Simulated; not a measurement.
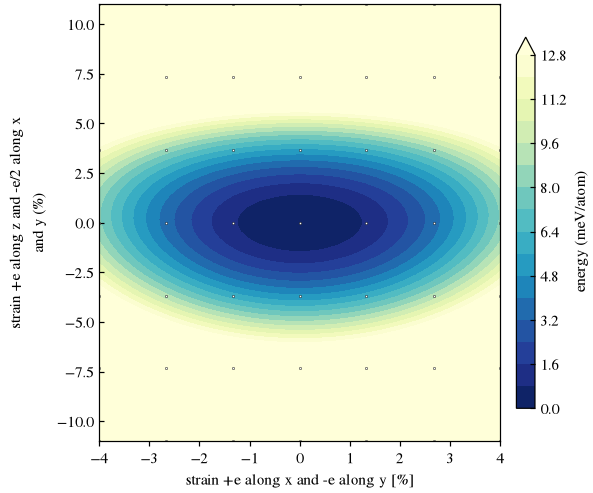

ZnSe (F-43m, No. 216; 2 atoms in the cell). The energy is mapped over two homogeneous strains. The first coordinate is: strain +e along x and -e along y; the second: strain +e along z and -e/2 along x and y. Nothing is relaxed (symmetry fixes all fractional coordinates). Grid: 7 × 7 points; 28 points were computed and 21 follow by symmetry. Points are written as (first, second). Energies: meV/atom, counted from the lowest grid point. Level of theory: DFT PBE, scalar-relativistic, plane waves, PAW. Settings: cutoff 520 eV, k-mesh 8×8×8, gaussian smearing 0.05 eV, no spin polarisation.

Drawn: filled contours, dots at the grid points, one colour for all values above the top of the scale. Between grid points the surface is interpolated.

### Where is the minimum, and how stiff is the crystal against these two strains (in GPa)?

The interpolated minimum is at 0.0 % and 0.0 %. Divided by the cell volume of 47.1 Å³, the second derivatives of the energy there are about 70 GPa along the first strain and 52 GPa along the second, with a cross term of about 0 GPa (clamped ions). Round the minimum the two coordinates are nearly uncoupled.

PAW datasets: the set soft_1.

Run time: the run behind this (2 atoms in its input) took 10 min (wall time) on one thread of Arm Neoverse N1. The command was `dft run input.yaml --threads 1 --pin off --max-ram 2048MiB --backend cpu --events-out ev --progress --plain --runs-dir out`. The host was shared, so the time is rough. The program was a development build.
